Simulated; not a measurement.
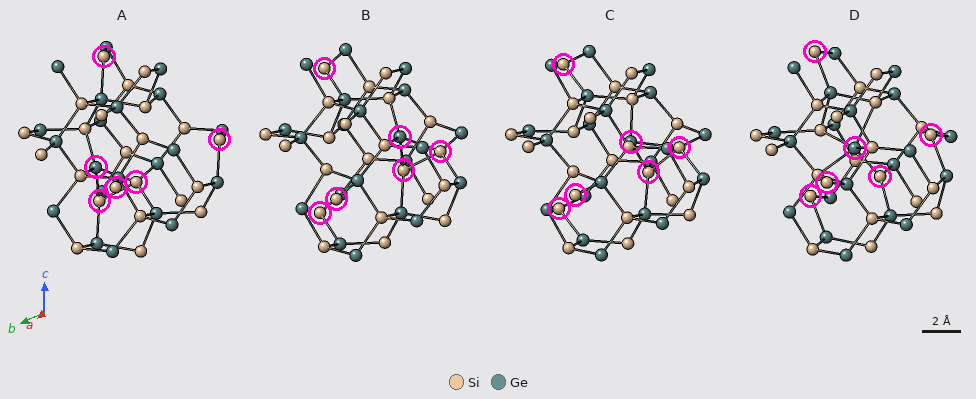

4 geometries from a converged minimum-energy path of a defect cell of composition Si₈Ge₇ with a Ge vacancy (15 atoms in the cell), shuffled. Style: ball-and-stick. Shown: the atoms within 6.2 Å of the middle of the path, from a free direction. The atoms that move most are ringed. Bonds to atoms that aren't drawn are left out.

All numbers below come from DFT PBE, scalar-relativistic, plane waves, PAW. Settings: plane-wave cutoff 420 eV; k-point mesh 4 × 4 × 4; Gaussian smearing 0.05 eV; 5 movable images; climbing image; force threshold 0.05 eV/Å; iteration limit 60.

Q: Which frame is the top of the path?

A: D. In order along the path, whose images run from 0 to 6: B (image 0, 0.00 eV), C (image 1, +0.52 eV), D (image 3, +2.26 eV), A (image 6, 0.00 eV). A Ge atom travels furthest, 3.94 Å from end to end, along [1 1 0], on a path that bends up to 0.30 Å away from the straight line. At the highest image its nearest neighbour (Si) is 2.41 Å away, against 2.39 Å at the start, and the surrounding atoms stand up to 0.87 Å off the mean of their end positions.

Limits of the set-up: the periodic images lie only 7.6 Å apart, so the values are limited by the cell's size.

Run time: the PBE path search behind this (15 atoms in its input) took 20 min of wall time on 4 threads of Arm Neoverse V2, with a peak memory of 4 GiB. Command: `dft run input.yaml --threads 4 --pin off --max-ram 9216MiB --backend cpu --events-out ev --progress --plain --runs-dir out`. The host was shared, and the program was a development build.
